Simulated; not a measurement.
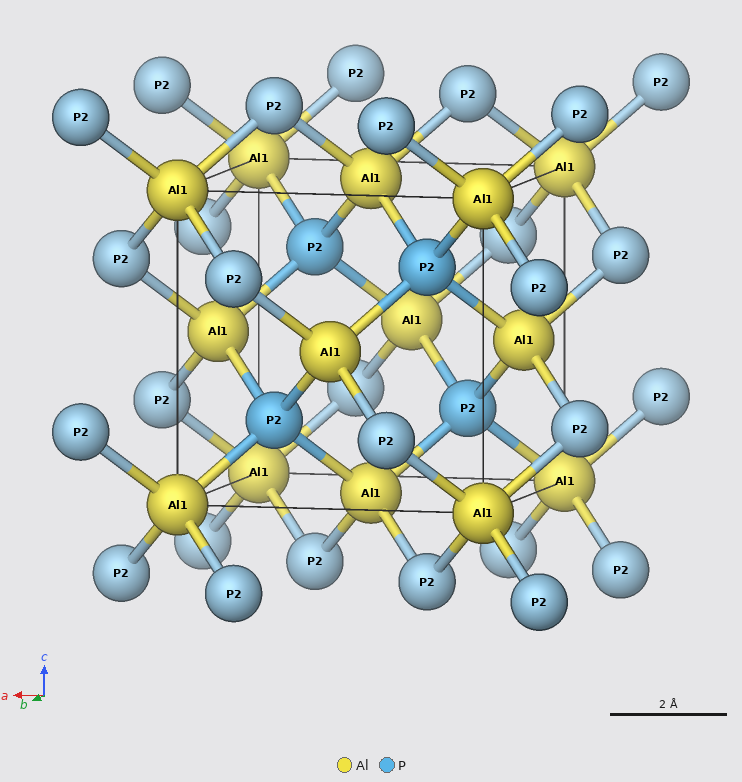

The input geometry of run A (ball-and-stick view of the cell 4 times as large as that of the calculation, set on its symmetry axes, seen at an oblique angle; neighbours outside the cell are drawn fainter; atoms are numbered from 1 in the order of the input). Near neighbours in the crystal (not all of them lie inside the picture): Al has 4 P at 2.37 Å; P has 4 Al at 2.37 Å.

# Mending a single-point calculation on AlP

System: AlP (F-43m, 2 atoms in the cell).
Method of run A: DFT, PBE, plane waves, PAW, no spin polarisation.

The structure derives from an entry of the Crystallography Open Database. The run did not end well. Text and figures count atoms from 1; the logs count them from 0 in places.

## Input, run A
```yaml
crystal:
  lattice:
    - [0.0, 2.7354025009, 2.7354025009]
    - [2.7354025009, 0.0, 2.7354025009]
    - [2.7354025009, 2.7354025009, 0.0]
  atoms:
    - { symbol: Al, position: [0.0, 0.0, 0.0] }
    - { symbol: P, position: [0.75, 0.75, 0.75] }
basis:
  ecutwfc: 420
kpoints:
  mp_grid: { grid: [8, 8, 8] }
hamiltonian:
  xc: pbe
scf:
  occupations: { method: fixed }
  max_iter: 2
output:
  forces: true
  eigenvalues: true
  stress: true
```

Launched with:
```bash
dft run input.yaml --threads 1 --pin off --max-ram 3072MiB --backend cpu --events-out ev --progress --plain --runs-dir out
```

Hardware: 1 thread of AMD EPYC (Zen 5), 64 GiB of memory available, shared host.

## Output, shortened to warnings, some set-up lines, iterations and results (run A)
```
Error: did not converge after 2 iterations: dr2 = 5.21e-5 (threshold 1.00e-7), under the density mixer `msr1`, which `scf.mixing.algorithm: auto` chose by the deck's other keys (type `scf.mixing.algorithm: msr1` to keep it); at k-index 0, counted from 0 in this SCF's own list of k-points, the highest band that the last eigensolve's fill by count filled, 4.990727 eV, and the lowest that it left …
Basis set: ecut = 420 eV, 821 PW (Γ), exchange–correlation on 54×54×54 points (8 copies of the dense FFT grid, shifted against one another)
Symmetry: 24 space group operations
k-points: 29 of 512 (time reversal used)
Initial density: superposition of atomic densities (neutral atoms: chi_scale 0, normalization atom), corrected by the library's trained network
[...]
SCF iter   1: F=—  HF=-1294.438971 eV  |F-HF|=—  |Δ(HF+E_count)|=         —  Δρ=1.28e-3  dr2=1.18e-3  ethr=1.77e-3  ⟨swp⟩=7.4  Hψ=3782  notcnv=0
SCF iter   2: F=—  HF=-1294.438782 eV  |F-HF|=—  |Δ(HF+E_count)|=   1.89e-4  Δρ=4.17e-4  dr2=5.21e-5  ethr=1.47e-5  ⟨swp⟩=3.5  Hψ=1627  notcnv=0
[...]
```

> What went wrong, and how is the input to be mended?

A setting was made wrong on purpose: too few SCF iterations. The cap is below what the field needs. The run did not converge: “did not converge after 2 iterations: dr2 = 5.21e-5 (threshold 1.00e-7), under the density mixer `msr1`, which `scf.mixing.algorithm: auto` chose by the deck's other keys (type `scf.mixing.algorithm: msr1` to keep it) …” Its last values are not results.

A run of the same system that converges differs from this input as follows (lines with − go, lines with + come):
```diff
-  max_iter: 2
```

## Output, shortened to warnings, some set-up lines, iterations and results (run B)
```
Basis set: ecut = 420 eV, 821 PW (Γ), exchange–correlation on 54×54×54 points (8 copies of the dense FFT grid, shifted against one another)
Symmetry: 24 space group operations
k-points: 29 of 512 (time reversal used)
Initial density: superposition of atomic densities (neutral atoms: chi_scale 0, normalization atom), corrected by the library's trained network
[...]
SCF iter   1: F=—  HF=-1294.439078 eV  |F-HF|=—  |Δ(HF+E_count)|=         —  Δρ=1.25e-3  dr2=1.07e-3  ethr=1.77e-3  ⟨swp⟩=5.4  Hψ=1703  notcnv=0  defer=51
SCF iter   2: F=—  HF=-1294.438767 eV  |F-HF|=—  |Δ(HF+E_count)|=   3.11e-4  Δρ=3.80e-4  dr2=4.72e-5  ethr=1.34e-5  ⟨swp⟩=2.7  Hψ=631  notcnv=0  defer=53
SCF iter   3: F=—  HF=-1294.438827 eV  |F-HF|=—  |Δ(HF+E_count)|=   5.97e-5  Δρ=1.62e-4  dr2=6.86e-6  ethr=5.89e-7  ⟨swp⟩=2.1  Hψ=342  notcnv=0  defer=53
SCF iter   4: F=—  HF=-1294.438838 eV  |F-HF|=—  |Δ(HF+E_count)|=   1.05e-5  Δρ=2.49e-5  dr2=4.17e-7  ethr=8.58e-8  ⟨swp⟩=2.4  Hψ=342  notcnv=0  defer=54
SCF iter   5: F=-1294.438837 eV  HF=-1294.438837 eV  |F-HF|=2.01e-8  |Δ(HF+E_count)|=   1.47e-7  Δρ=6.79e-6  dr2=2.90e-8  ethr=5.21e-9  ⟨swp⟩=2.1  Hψ=346  notcnv=0  defer=54
SCF iter   6: F=-1294.438837 eV  HF=-1294.438837 eV  |F-HF|=3.32e-11  |Δ(HF+E_count)|=   8.54e-9  Δρ=8.29e-7  dr2=3.07e-10  ethr=3.62e-10  ⟨swp⟩=7.6  Hψ=1861  notcnv=0
SCF 1 converged in 6 iterations: F = -1294.438837 eV  dr2 = 3.07e-10
SCF converged after 6 iterations
Free energy (F): -1294.438837 eV
Harris-Foulkes:  -1294.438837 eV  (|F-HF|=3.32e-11)
Internal energy: -1294.438837 eV  (E = F + TS)
E sigma→0 (E₀):  -1294.438837 eV
Fermi energy:    4.987871 eV
--- Per-component energies (eV) ---
  E_band       = 4.497117
  E_kinetic    = 93.752628
  E_local      = -82.648672  (includes V_loc(G=0)·N_el)
  E_nonlocal   = 44.612774
  E_hartree    = 25.091623
  E_xc         = -101.523839
  E_vxc        = -90.040007  (∫ρ·V_xc dr)
  E_paw        = -1036.909847  (= ΣΔE_a)
  E_vpaw       = -11.362750  (= ΣTr[D̂ρ^β])
  E_aug_tail   = 0.000001  (compensation charges beyond the density's cutoff)
  E_ewald      = -236.813505
  E_smearing   = -0.000000  (= −TS)
  E_closure    = -0.000000  (closes the sum)
  Σ components = -1294.438837   (vs F -1294.438837, Δ=0.00e0)
--- Forces (eV/Å), atoms counted from 1 ---
  atom   1  Al    -0.00000000     0.00000000    -0.00000000
  atom   2  P      0.00000000    -0.00000000     0.00000000
  max |Σ_I F_I| component: 2.54e-17 eV/Å
--- Stress (GPa, compression-positive) ---
        1.742651      -0.000000      -0.000000
        0.000000       1.742651       0.000000
       -0.000000       0.000000       1.742651
  P = ⅓ Tr σ = 1.7427 GPa (17.427 kbar)
```

## The two runs side by side

| quantity | run A | run B |
| --- | --- | --- |
| outcome | not converged | converged |
| free energy per atom (eV) | – | −647.2194 |
| gap on the mesh (eV) | – | 1.59 |
| pressure (GPa) | – | 1.74 |
| volume per atom (Å³) | – | 20.47 |
| largest force (eV/Å) | – | 0.000 |
| SCF iterations | – | 6 |
| irreducible k-points | – | 29 |
| plane waves at Γ | – | 821 |

Of two timed runs behind this (inputs of 2 atoms; 1 unconverged or failed), the shorter lasted 0.4 s of wall time and the longer 0.55 s, on one thread of AMD EPYC 9R45 (Zen 5). The machines were shared with other jobs. The program was a development build.
